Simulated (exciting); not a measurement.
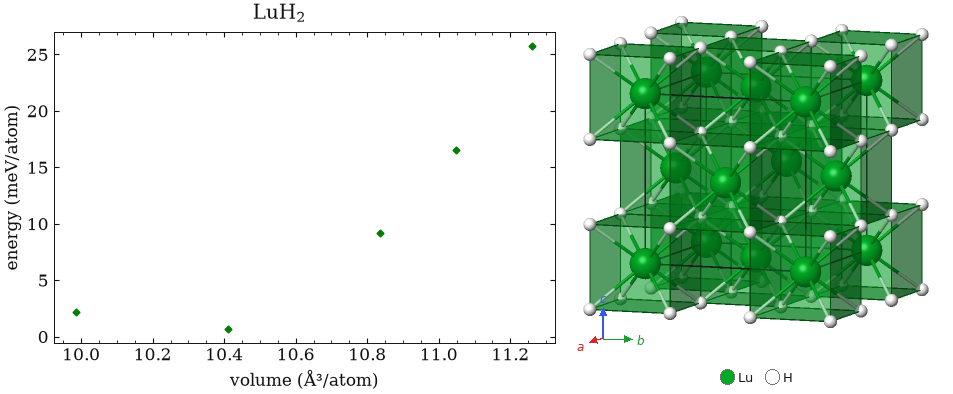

The plot gives the computed energy against volume for LuH₂, space group Fm-3m (No. 225). The conventional cell is drawn beside the plot.

Cell as given: a = 3.559 Å, b = 3.559 Å, c = 3.559 Å, α = 60.00°, β = 60.00°, γ = 60.00°; 3 atoms.

Method: all-electron LAPW DFT, no spin polarisation; energies at scaled volumes of the given cell, shape and fractions fixed, counted from the fit's minimum, third-order Birch-Murnaghan fit (exciting sodium). Level: PBEsol.

k mesh 9×9×9; occupations Fermi–Dirac; smearing width 0.05 eV; potentials all electron LAPW+lo, shipped species files; program settings rgkmax 5.

The points at volume 10.20 Å³/atom and 10.62 Å³/atom are left out of the plot. What values does the calculation give there?

| volume (Å³/atom) | energy (meV/atom) |
| --- | --- |
| 10.20 | 0.10 |
| 10.62 | 3.87 |

Time and hardware: 7 of the runs behind this (PBEsol equation of state; inputs of 3 atoms) took 1.7 to 2 min of wall time each (median 2 min), on one thread of Intel Xeon 6975P-C (Granite Rapids). Launch command: `OMP_NUM_THREADS=1 exciting_smp`. The hosts were shared, so the times are rough.
